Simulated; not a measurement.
Mo₃P₃HC (slab)

```xyz
8
Lattice="3.1741 0.0000 0.0000 0.0000 3.2062 0.0000 0.0000 0.0000 26.5789" Properties=species:S:1:pos:R:3 pbc="T T T"
Mo    0.0000    1.6031    8.4999
P     1.5871    0.0000    9.4257
Mo    0.0000    0.0000   11.2766
P     1.5871    1.6031   12.2029
Mo    0.0000    1.6031   14.0783
P     1.5871    0.0000   15.3318
C     0.0000    1.6031   16.0183
H     0.0000    1.6031   17.1099
```

Relaxed with some atoms held in place (force components of up to 1.9 eV/Å remain on those); computed without spin polarisation.

Theory: DFT PBEsol, scalar-relativistic, plane waves, PAW.

Q: Predict the valence pseudo-density and electron localisation function between the atoms.

A: C–H (1.09 Å): ρ is about 2 e/Å³ halfway; the ELF climbs to about 1 towards the hydrogen, as it does in any bond to H; a covalent bond by its length.
Mo–C (1.94 Å): ρ is about 1.1 e/Å³ halfway; the ELF peaks at about 0.85 in the valence shell of C, 0.6 Å from its nucleus, and is about 0.35 at the midpoint.
Mo–P (2.44 Å): ρ at the midpoint is about 0.55 e/Å³; the ELF peaks at about 0.80 in the valence shell of P, 0.8 Å from its nucleus, and is about 0.40 at the midpoint.
Mo–P (2.58 Å): ρ at the midpoint is about 0.43 e/Å³; the ELF peaks at about 0.80 in the valence shell of P, 0.8 Å from its nucleus, and is about 0.40 at the midpoint.

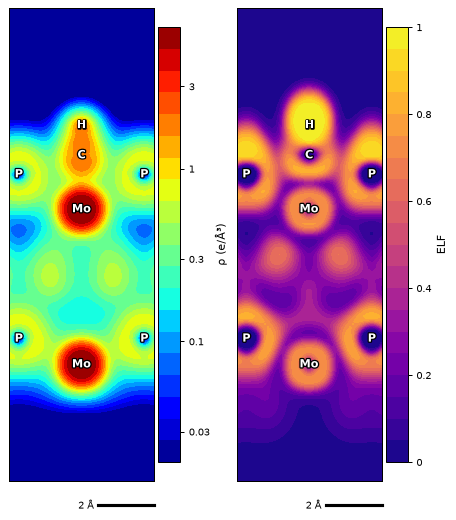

Computed valence pseudo-density and electron localisation function on the (110) plane of the calculation cell, a cut from vacuum to vacuum, in this order. 

The density is the valence pseudo-density of a PAW calculation; it isn't the true density close to the nuclei.

Time and hardware: the PBEsol relaxation behind this (8 atoms in its input) took 31 s of wall time on 2 threads of AMD EPYC 9R45 (Zen 5), with a peak memory of 0.68 GiB. Command: `dft run input.yaml --threads 2 --pin off --max-ram 5120MiB --backend cpu --events-out ev --progress --plain --runs-dir out`. The host was shared with other jobs. The program was a development build.
